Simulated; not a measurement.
CaO

```xyz
16
Lattice="5.8652 3.4160 -0.7686 -5.8652 3.4160 0.7686 -1.2298 -3.4160 5.7870" Properties=species:S:1:pos:R:3 pbc="T T T"
Ca    0.8514    2.5620    2.7014
Ca   -2.0812    0.8540    3.0857
Ca    3.7839    0.8540    2.3171
Ca    0.8514   -0.8540    2.7014
Ca    4.3989    2.5620   -0.5764
Ca    1.4663    0.8540   -0.1921
Ca    1.4663    4.2700   -0.1921
Ca   -1.4663    2.5620    0.1921
O    -0.3075    0.8540    1.4468
O     2.6251    2.5620    1.0625
O    -3.2400    2.5620    1.8310
O    -0.3075    4.2700    1.4468
O    -0.9224    2.5620    4.3403
O    -3.8550    0.8540    4.7246
O     2.0102    0.8540    3.9560
O    -0.9224   -0.8540    4.3403
```

Space group Fm-3m; a cell that goes back to a database of computed crystals (as listed there, or changed since), not necessarily the ambient phase.

Method: DFT PBE, scalar-relativistic, plane waves, PAW.

The density is the valence pseudo-density of a PAW calculation; it isn't the true density close to the nuclei.

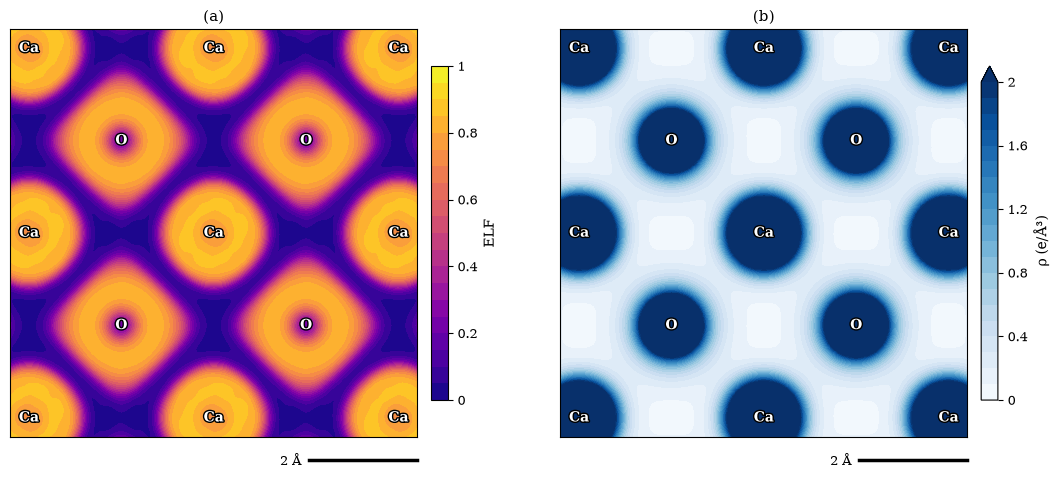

Figure 1. (a) ELF; (b) valence pseudo-density on the (011̄) plane of the calculation cell.

Q: Interpret the plot.

A:
- Atoms in the plane: Ca and O.
- Ca–O (2.42 Å): ρ is about 0.25 e/Å³ halfway; the ELF is about 0.10 at the midpoint; a largely ionic contact.
- Between the atoms the lowest density in this plane is 0.06 e/Å³.
- The features right at Ca lie inside the PAW spheres, where the map follows smoothed inner orbitals and isn't to be read closely.

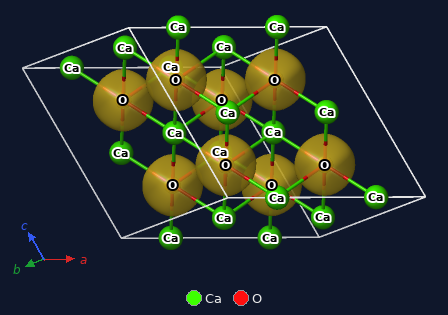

Figure 2. Isosurface of the electron localisation function at 0.6 (yellow), seen at an oblique angle. Only the valence region is drawn (cores and ρ < 0.01 e/Å³ removed). Sticks mark near contacts.

Q: Identify the bonds, lone pairs and shells in this picture.

A: At this value the surface marks out eight regions wrapped around O (the valence shell of each), counted in one cell of 16 atoms. Regions shared between cells count once.


Ca–O (2.41 Å): the ELF is about 0.10 at the midpoint; a largely ionic contact.

Q: Does the calculation give a band gap?

A: It is gapped, with a Kohn–Sham gap of 3.7 eV on the k-point mesh, an upper bound to the gap of this method.

A run of the PBE cell relaxation behind this (16 atoms in its input) took 3.7 min of wall time on 2 threads of Arm Neoverse V2, with a peak memory of 1.8 GiB. Launch command: `dft run input.yaml --threads 2 --pin off --max-ram 5120MiB --backend cpu --events-out ev --progress --plain --runs-dir out`. The host was shared with other jobs. The program was a development build.
